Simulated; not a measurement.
**ZrVF6: magnetic orders on one cell**

Aim: on the cell as deposited in COD of ZrVF6, held fixed, start PBE+U from several patterns of moments and compare where they end.

Program: an electronic-structure code. Level of theory: DFT, PBE+U, plane waves, PAW. These are calculated values, not measurements.

### 1 The system as given

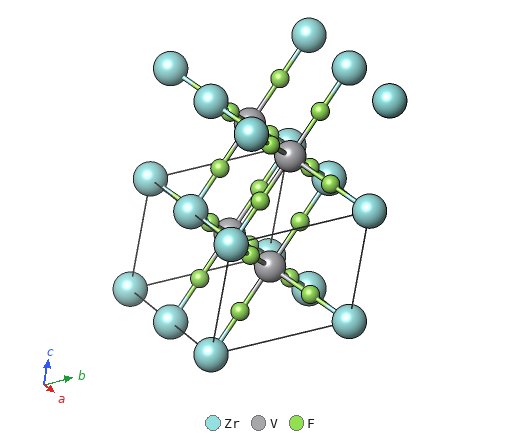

The starting structure, seen slightly off an axis (zirconium light teal, vanadium grey, fluorine green). 1×1×2 cells are drawn. Atoms on the faces are drawn again on the opposite ones.

Structure file:

```cif
data_structure
_symmetry_space_group_name_H-M 'Fm-3m'
_symmetry_Int_Tables_number 225
_cell_length_a 8.1210
_cell_length_b 8.1210
_cell_length_c 8.1210
_cell_angle_alpha 90.000
_cell_angle_beta 90.000
_cell_angle_gamma 90.000
_cell_volume 535.59
loop_
_atom_site_label
_atom_site_type_symbol
_atom_site_symmetry_multiplicity
_atom_site_Wyckoff_symbol
_atom_site_fract_x
_atom_site_fract_y
_atom_site_fract_z
_atom_site_occupancy
Zr1 Zr 4 a 0.00000 0.00000 0.00000 1
V1 V 4 b 0.50000 0.00000 0.00000 1
F1 F 24 e 0.50000 0.74575 0.00000 1
```

### 2 Start: parallel

input.yaml

```yaml
crystal:
  lattice:
    - [0.0, 8.121, 8.121]
    - [4.0605, 0.0, 4.0605]
    - [4.0605, 4.0605, 0.0]
  atoms:
    - { symbol: Zr, position: [0.0, 0.0, 0.0] }
    - { symbol: V, position: [0.25, 0.5, 0.5], spin: 2.0 }
    - { symbol: F, position: [0.122875, 0.75425, 0.24575] }
    - { symbol: F, position: [0.122875, 0.75425, 0.75425] }
    - { symbol: F, position: [0.377125, 0.24575, 0.75425] }
    - { symbol: F, position: [0.377125, 0.24575, 0.24575] }
    - { symbol: F, position: [0.122875, 0.24575, 0.75425] }
    - { symbol: F, position: [0.377125, 0.75425, 0.24575] }
    - { symbol: Zr, position: [0.5, 0.0, 0.0] }
    - { symbol: V, position: [0.75, 0.5, 0.5], spin: 2.0 }
    - { symbol: F, position: [0.622875, 0.75425, 0.24575] }
    - { symbol: F, position: [0.622875, 0.75425, 0.75425] }
    - { symbol: F, position: [0.877125, 0.24575, 0.75425] }
    - { symbol: F, position: [0.877125, 0.24575, 0.24575] }
    - { symbol: F, position: [0.622875, 0.24575, 0.75425] }
    - { symbol: F, position: [0.877125, 0.75425, 0.24575] }
  symmetry: { tolerance: 0.0003 }
hamiltonian:
  xc: pbe
  pseudopotentials: { kind: paw }
  hubbard: { sites: [{ species: V, l: d, u_eff: 3.1 }] }
basis:
  ecutwfc: 420
magnetization:
  spin_polarized: true
scf:
  occupations: { method: fermi_dirac, width: 0.05 }
kpoints:
  mp_grid: { grid: [3, 6, 6], shift: [0, 0, 0] }
output:
  forces: true
  stress: true
  eigenvalues: true
```

Started as:

```
$ dft run input.yaml --threads 2 --pin off --max-ram 5120MiB --backend cpu --events-out ev --progress --plain --runs-dir out
```

Log:

```text
Zr: projections on atomic orbitals take those of the free atom [Ar 3d10] 4s2 4p6 4d2 5s2, of charge +0.00 (hamiltonian.pseudopotentials.projection_atoms); the dataset's partial waves leave at most 4.4e-6 of an orbital's norm unspanned inside its sphere
V: projections on atomic orbitals take those of the free atom [Ne] 3s2 3p6 3d3 4s2, of charge +0.00 (hamiltonian.pseudopotentials.projection_atoms); the dataset's partial waves leave at most 5.8e-7 of an orbital's norm unspanned inside its sphere
F: projections on atomic orbitals take those of the free atom [He] 2s2 2p5, of charge +0.00 (hamiltonian.pseudopotentials.projection_atoms); the dataset's partial waves leave at most 1.6e-8 of an orbital's norm unspanned inside its sphere
Engine: dft, x86_64-unknown-linux-gnu
Pseudopotentials: kind: paw
Pseudopotential: Zr, paw, valence charge 12, recommended cutoff 420 eV (normal), Zr.paw
Pseudopotential: V, paw, valence charge 13, recommended cutoff 420 eV (normal), V.paw
Pseudopotential: F, paw, valence charge 7, recommended cutoff 420 eV (normal), F.paw
Functional definition: PBE
  parameter kappa = 0.804
  parameter beta = 0.06672455060314922
  exchange = pbe_x(kappa = kappa, mu = beta*pi^2/3)
  correlation = pbe_c(beta = beta)
Crystal: 16 atoms, lattice volume = 267.793 Å³
Basis set: ecut = 420 eV, 5293 PW (Γ), exchange–correlation on 160×80×80 points (8 copies of the dense FFT grid, shifted against one another)
Bands: 85, of which v1, the nominal top of the filled ones, is band 67 counted from 1 (66 counted from 0)
Symmetry: 24 space group operations
Space group: Fm-3m (ITA 225), of the structure as read, at distance tolerance 1.9e-3 Å
Magnetic group: BNS 225.116 (UNI 1618), of the structure as read, at distance tolerance 1.9e-3 Å
k-points: 16 of 108
Non-local potential: Zr, projectors of the file, l = 0: 3, l = 1: 2, l = 2: 2, l = 3: 2
Non-local potential: V, projectors of the file, l = 0: 3, l = 1: 2, l = 2: 3, l = 3: 1
Non-local potential: F, projectors of the file, l = 0: 2, l = 1: 2, l = 2: 1
PAW form: soft (Blöchl's): semilocal exchange-correlation on the pseudo side does not see the compensation charge
PAW one-centre angular grid: Zr, 590 points (default); XC on 64 Gauss nodes
PAW one-centre angular grid: V, 590 points (default); XC on 64 Gauss nodes
PAW one-centre angular grid: F, 110 points (default); XC on 64 Gauss nodes
Initial density: superposition of atomic densities (chi_scale 0.1, normalization cell, long waves kept (reshape's long-wave potential 0.01 eV rms))
Starting moments: Σ|m| = 4 μB on 2 of 16 sites
Initial wavefunctions: pseudopotential atomic-orbital guess
Functional: x = pbe(κ = 0.804, μ = 0.2195149727645171), c = pbe(β = 0.06672455060314922)
SCF iter   1: F=—  HF=-23922.234879 eV  |F-HF|=—  |Δ(HF+E_count)|=         —  Δρ=1.15e-1 (↑1.15e-1 ↓5.98e-2)  dr2=8.68e1  dr2_m=3.07e0  M=6.000 μB ∫|m|=6.912 μB  β_m=1.00  ethr=3.10e-3  ⟨swp⟩=5.5  Hψ=9248  notcnv=0  defer=100
preconditioner: auto → none  [metal: Δε(μ)=0.001 eV  Ē_g=10.963 eV  σ=0.050 eV  W_gap=0.00  n_scr=60 (ndim 8)  ℏωp=22.9 eV  f_vac=0.214  D(μ)=2.28/eV (n_scr^D=2)  sad-step TF]
SCF iter   2: F=—  HF=-23910.640402 eV  |F-HF|=—  |Δ(HF+E_count)|=    1.16e1  Δρ=3.24e-2 (↑3.24e-2 ↓2.08e-2)  dr2=9.80e0  dr2_m=2.47e-1  M=6.000 μB ∫|m|=6.432 μB  β_m=1.00  ethr=3.10e-3  ⟨swp⟩=3.2  Hψ=5890  notcnv=0  defer=304
preconditioner: auto → Resta (q_TF=auto, 2.431 Å⁻¹)  ε∞=4.2  [insulator: Δε(μ)=1.471 eV  Ē_g=12.860 eV  σ=0.050 eV  W_gap=1.00  n_scr=60 (ndim 8)  ℏωp=22.9 eV  f_vac=0.215  D(μ)=0.00/eV (n_scr^D=0)  ε∞_Penn≈4.2]
spin=Collinear: Resta preconditioning applied to the charge; magnetization (m = ρ↑ − ρ↓) channel mixes plain (no charge-response kernel on spin).
SCF iter   3: F=—  HF=-23910.145131 eV  |F-HF|=—  |Δ(HF+E_count)|=   4.95e-1  Δρ=1.78e-2 (↑1.78e-2 ↓1.30e-2)  dr2=3.66e0  dr2_m=4.46e-2  M=6.000 μB ∫|m|=6.287 μB  β_m=1.00  ethr=3.10e-3  ⟨swp⟩=3.0  Hψ=4987  notcnv=0  defer=301
SCF iter   4: F=—  HF=-23909.761501 eV  |F-HF|=—  |Δ(HF+E_count)|=   3.84e-1  Δρ=1.26e-2 (↑1.26e-2 ↓5.18e-3)  dr2=5.07e-1  dr2_m=5.41e-2  M=6.000 μB ∫|m|=6.191 μB  β_m=0.30  ethr=2.73e-3  ⟨swp⟩=3.2  Hψ=5486  notcnv=0  defer=312
SCF iter   5: F=—  HF=-23910.141089 eV  |F-HF|=—  |Δ(HF+E_count)|=   3.80e-1  Δρ=2.79e-3 (↑2.79e-3 ↓2.18e-3)  dr2=9.44e-2  dr2_m=5.30e-3  M=6.000 μB ∫|m|=6.186 μB  β_m=1.00  ethr=3.78e-4  ⟨swp⟩=4.9  Hψ=6823  notcnv=0  defer=241
SCF iter   6: F=—  HF=-23910.351754 eV  |F-HF|=—  |Δ(HF+E_count)|=   2.11e-1  Δρ=1.75e-3 (↑1.75e-3 ↓1.60e-3)  dr2=2.39e-2  dr2_m=1.41e-4  M=6.000 μB ∫|m|=6.172 μB  β_m=0.30  ethr=7.04e-5  ⟨swp⟩=3.1  Hψ=4662  notcnv=0  defer=253
SCF iter   7: F=—  HF=-23910.455872 eV  |F-HF|=—  |Δ(HF+E_count)|=   1.04e-1  Δρ=8.09e-4 (↑7.47e-4 ↓8.09e-4)  dr2=4.26e-3  dr2_m=4.28e-4  M=6.000 μB ∫|m|=6.163 μB  β_m=0.30  ethr=1.78e-5  ⟨swp⟩=2.2  Hψ=4848  notcnv=0  defer=265
Mixer restart at iter 7: flushing history
spin-set hold released at iteration 7 (site moments contracting): the magnetisation degrees of freedom join the quasi-Newton model from the next iteration; the mixer history was flushed
SCF iter   8: F=—  HF=-23910.504522 eV  |F-HF|=—  |Δ(HF+E_count)|=   4.86e-2  Δρ=6.21e-4 (↑5.32e-4 ↓6.21e-4)  dr2=2.42e-3  dr2_m=1.96e-4  M=6.000 μB ∫|m|=6.158 μB  β_m=0.65  ethr=3.18e-6  ⟨swp⟩=1.8  Hψ=3067  notcnv=0  defer=265
SCF iter   9: F=—  HF=-23910.556894 eV  |F-HF|=—  |Δ(HF+E_count)|=   5.24e-2  Δρ=1.84e-4 (↑1.84e-4 ↓1.28e-4)  dr2=2.02e-4  dr2_m=2.76e-5  M=6.000 μB ∫|m|=6.143 μB  β_m=0.66  ethr=1.81e-6  ⟨swp⟩=2.3  Hψ=4869  notcnv=0  defer=265
SCF iter  10: F=—  HF=-23910.557087 eV  |F-HF|=—  |Δ(HF+E_count)|=   1.93e-4  Δρ=8.53e-5 (↑8.53e-5 ↓7.46e-5)  dr2=7.05e-5  dr2_m=5.62e-6  M=6.000 μB ∫|m|=6.142 μB  β_m=0.83  ethr=1.50e-7  ⟨swp⟩=2.0  Hψ=4508  notcnv=0  defer=266
SCF iter  11: F=—  HF=-23910.557072 eV  |F-HF|=—  |Δ(HF+E_count)|=   1.54e-5  Δρ=3.78e-5 (↑3.78e-5 ↓3.14e-5)  dr2=1.46e-5  dr2_m=8.74e-7  M=6.000 μB ∫|m|=6.141 μB  β_m=0.92  ethr=5.26e-8  ⟨swp⟩=2.0  Hψ=3554  notcnv=0  defer=266
SCF iter  12: F=—  HF=-23910.557035 eV  |F-HF|=—  |Δ(HF+E_count)|=   3.70e-5  Δρ=6.96e-6 (↑6.96e-6 ↓6.38e-6)  dr2=6.86e-7  dr2_m=1.98e-8  M=6.000 μB ∫|m|=6.140 μB  β_m=0.96  ethr=1.09e-8  ⟨swp⟩=2.0  Hψ=3371  notcnv=0  defer=266
iter 13 met the thresholds in force, and the SCF goes on: an eigenvalue changes by 0.17 meV, over its tolerance of 0.06 meV (output.eigenvalues, Limitations)
SCF iter  13: F=-23910.557032 eV  HF=-23910.557033 eV  |F-HF|=3.98e-8  |Δ(HF+E_count)|=   2.19e-6  Δρ=1.92e-6 (↑1.92e-6 ↓1.78e-6)  dr2=3.21e-8  dr2_m=1.62e-10  M=6.000 μB ∫|m|=6.140 μB  β_m=0.88  ethr=7.46e-11  ⟨swp⟩=10.0  Hψ=12177  notcnv=0
SCF iter  14: F=-23910.557032 eV  HF=-23910.557032 eV  |F-HF|=5.10e-9  |Δ(HF+E_count)|=   2.19e-8  Δρ=1.05e-6 (↑1.05e-6 ↓8.53e-7)  dr2=5.91e-9  dr2_m=4.34e-11  M=6.000 μB ∫|m|=6.140 μB  ethr=2.40e-11  ⟨swp⟩=2.8  Hψ=7704  notcnv=0
SCF 1 converged in 14 iterations: F = -23910.557032 eV  dr2 = 5.91e-9
SCF converged after 14 iterations
an eigenvalue changed by more than its tolerance at an iteration that met the thresholds in force, so the SCF went on 1 time: the last check found none over its tolerance
Magnetization: 6.0000 μB (70.0000 up, 64.0000 down)
Absolute magnetization: 6.1425 μB (∫|ρ↑−ρ↓|, with the PAW one-centre terms)
Spin contamination: 0.0070 ħ² per cell (⟨S²⟩ above its minimum at these occupations)
Per-site moments (μB) at R_I (Å): [(0.01989280031320311, 0.8232409968749999), (2.2373024742303413, 0.8517152531249998), (0.004968123024368344, 0.8232409968750001), (0.0049681230243681625, 0.8232409968750003), (0.004968123024368394, 0.8232409968750003), (0.0049681230243683455, 0.8232409968750001), (0.004968123024368463, 0.8232409968750001), (0.004968123024368241, 0.8232409968750003), (0.019892800313203132, 0.8232409968749999), (2.2373024742303413, 0.8517152531249998), (0.004968123024368338, 0.8232409968749999), (0.0049681230243681694, 0.8232409968750003), (0.004968123024368302, 0.8232409968749999), (0.004968123024368301, 0.8232409968750001), (0.004968123024368427, 0.8232409968749999), (0.004968123024368192, 0.8232409968749999)]
Free energy (F): -23910.557032 eV
Harris-Foulkes:  -23910.557032 eV  (|F-HF|=5.10e-9)
Internal energy: -23910.557032 eV  (E = F + TS)
E sigma→0 (E₀):  -23910.557032 eV
Fermi energy:    5.646534 eV
--- Per-component energies (eV) ---
  E_band       = -1641.793999
  E_kinetic    = 3817.746676
  E_local      = -14730.359267  (includes V_loc(G=0)·N_el)
  E_nonlocal   = 955.482291
  E_hartree    = 5808.238889
  E_xc         = -1538.184283
  E_vxc        = -1934.170040  (∫ρ·V_xc dr)
  E_hubbard    = 1.472832  (on-site DFT+U / exact-exchange correction)
  E_vhub       = -7.729095  (the Hubbard potential's part of the band-sum identity)
  E_paw        = -10548.026135  (= ΣΔE_a)
  E_vpaw       = -1359.270622  (= ΣTr[D̂ρ^β])
  E_aug_tail   = 0.025402  (compensation charges beyond the density's cutoff)
  E_ewald      = -7676.953436
  E_smearing   = -0.000000  (= −TS)
  E_closure    = 0.000000  (closes the sum)
  Σ components = -23910.557032   (vs F -23910.557032, Δ=0.00e0)
--- Forces (eV/Å), atoms counted from 1 ---
  atom   1  Zr    -0.00000000    -0.00000000    -0.00000000
  atom   2  V      0.00000000     0.00000000     0.00000000
  atom   3  F     -0.00000001     0.26528216     0.00000001
  atom   4  F     -0.26528216     0.00000001     0.00000001
  atom   5  F      0.00000001    -0.26528216    -0.00000001
  atom   6  F      0.26528216    -0.00000001    -0.00000001
  atom   7  F     -0.00000001     0.00000001     0.26528216
  atom   8  F      0.00000001    -0.00000001    -0.26528216
  atom   9  Zr    -0.00000000     0.00000000    -0.00000000
  atom  10  V      0.00000000     0.00000000     0.00000000
  atom  11  F     -0.00000001     0.26528216     0.00000001
  atom  12  F     -0.26528216     0.00000001     0.00000001
  atom  13  F      0.00000001    -0.26528216    -0.00000001
  atom  14  F      0.26528216    -0.00000001    -0.00000001
  atom  15  F     -0.00000001     0.00000001     0.26528216
  atom  16  F      0.00000001    -0.00000001    -0.26528216
  max |Σ_I F_I| component: 1.86e-17 eV/Å
--- Stress (GPa, compression-positive) ---
        4.840703       0.000000       0.000000
        0.000000       4.840703      -0.000000
        0.000000      -0.000000       4.840703
  P = ⅓ Tr σ = 4.8407 GPa (48.407 kbar)
--- Band table (eV; the first three rows and the last of 32) ---
  k-point 0 ↑: bands = ["-59.4471", "-59.4471", "-45.8256", "-45.8256", "-33.3787", "-33.3787", "-33.3787", "-33.3786", "-33.3786", "-33.3786", "-24.5302", "-24.5148", "-24.5148", "-24.5143", "-24.5143", "-24.5143", "-20.0753", "-19.8834", "-19.8834", "-19.8735", "-19.8735", "-19.8650", "-19.1107", "-18.9036", "-18.9036", "-18.8963", "-18.8963", "-18.8963", "-3.2376", "-3.1928", "-3.1928", "-3.0367", "-3.0367", "-2.5529", "-2.4639", "-2.4639", "-2.4639", "-2.2742", "-1.8707", "-1.8494", "-1.8494", "-1.6917", "-1.6917", "-1.6883", "-1.6701", "-1.6701", "-1.6701", "-1.5067", "-1.5067", "-0.6529", "-0.6529", "-0.6529", "-0.6451", "-0.6451", "-0.6451", "-0.5486", "-0.5486", "-0.4288", "-0.4240", "-0.4240", "-0.3038", "-0.0733", "-0.0733", "-0.0733", "3.7586", "3.7586", "3.7586", "4.0580", "4.0772", "4.0772", "7.2305", "7.3112", "7.3112", "7.4602", "7.4602", "7.4602", "7.6560", "8.1685", "8.1685", "8.8929", "8.8929", "9.8198", "9.8473", "11.0571", "11.0571"]
  k-point 1 ↑: bands = ["-59.4471", "-59.4471", "-45.8256", "-45.8254", "-33.3786", "-33.3786", "-33.3786", "-33.3786", "-33.3786", "-33.3786", "-24.5267", "-24.5183", "-24.5152", "-24.5150", "-24.5144", "-24.5144", "-20.0304", "-19.9316", "-19.8809", "-19.8809", "-19.8750", "-19.8656", "-19.0492", "-18.9423", "-18.9029", "-18.9024", "-18.8981", "-18.8981", "-3.2914", "-3.1563", "-3.1563", "-3.1233", "-3.0813", "-2.5906", "-2.4033", "-2.3749", "-2.3749", "-2.1818", "-1.9620", "-1.8955", "-1.8251", "-1.7528", "-1.6646", "-1.6646", "-1.5980", "-1.5858", "-1.5270", "-1.4532", "-1.2036", "-0.8402", "-0.8031", "-0.8031", "-0.6637", "-0.6617", "-0.6617", "-0.6156", "-0.6104", "-0.5529", "-0.5055", "-0.4221", "-0.2455", "-0.1303", "-0.1303", "-0.1116", "3.8331", "3.8397", "3.8397", "3.9965", "4.0839", "4.0924", "7.2780", "7.3314", "7.3440", "7.4056", "7.4248", "7.4248", "7.9443", "8.3207", "8.3207", "8.6821", "8.7986", "9.5813", "10.3631", "10.9219", "11.3058"]
  k-point 2 ↑: bands = ["-59.4471", "-59.4471", "-45.8256", "-45.8250", "-33.3787", "-33.3787", "-33.3787", "-33.3786", "-33.3786", "-33.3786", "-24.5262", "-24.5199", "-24.5162", "-24.5155", "-24.5146", "-24.5146", "-20.0301", "-19.9270", "-19.8779", "-19.8760", "-19.8760", "-19.8652", "-19.0476", "-18.9457", "-18.9018", "-18.9018", "-18.9017", "-18.9002", "-3.6120", "-3.1626", "-3.0785", "-3.0785", "-2.8238", "-2.6615", "-2.4262", "-2.2395", "-2.1207", "-2.1207", "-1.9498", "-1.7828", "-1.7015", "-1.6729", "-1.6729", "-1.6265", "-1.4894", "-1.3964", "-1.3717", "-1.2949", "-1.2871", "-1.1809", "-1.1809", "-0.9202", "-0.8118", "-0.7791", "-0.7137", "-0.6356", "-0.6356", "-0.6341", "-0.6115", "-0.5172", "-0.2819", "-0.2819", "-0.2118", "-0.1249", "3.8482", "3.9822", "3.9987", "3.9987", "4.1193", "4.1219", "7.2907", "7.3503", "7.3503", "7.3579", "7.3713", "7.4140", "8.3406", "8.6488", "8.6743", "8.6743", "8.7291", "9.5308", "10.4533", "11.0534", "11.3171"]
  k-point 15 ↓: bands = ["-56.7842", "-56.7842", "-45.7966", "-45.7965", "-30.7615", "-30.7614", "-30.7614", "-30.7612", "-30.7611", "-30.7611", "-24.4908", "-24.4908", "-24.4832", "-24.4831", "-24.4831", "-24.4822", "-19.9672", "-19.9670", "-19.8597", "-19.8581", "-19.8466", "-19.8446", "-18.9768", "-18.9760", "-18.8876", "-18.8830", "-18.8793", "-18.8738", "-3.4335", "-3.3773", "-3.0733", "-3.0495", "-2.5686", "-2.5288", "-2.1709", "-2.0009", "-2.0000", "-1.8386", "-1.8094", "-1.7780", "-1.7497", "-1.6768", "-1.4921", "-1.4444", "-1.4181", "-1.3797", "-1.2763", "-1.1401", "-1.0219", "-1.0219", "-0.9541", "-0.9128", "-0.8033", "-0.7553", "-0.7350", "-0.6881", "-0.6594", "-0.5961", "-0.5570", "-0.4547", "-0.4119", "-0.2908", "-0.2818", "-0.1555", "7.2253", "7.3209", "7.3345", "7.3730", "7.3883", "7.4243", "9.2949", "9.6305", "9.7370", "9.7583", "9.8738", "9.8858", "9.8989", "9.9025", "9.9053", "9.9565", "10.1622", "10.4396", "10.4791", "10.8619", "11.1138"]
Occupation matrices written to <dir>
```

It took 25 s on 2 threads of Intel Xeon 6975P-C (Granite Rapids), shared host; peak memory 1.2 GiB.

(Part 1 of 2 ends here.)
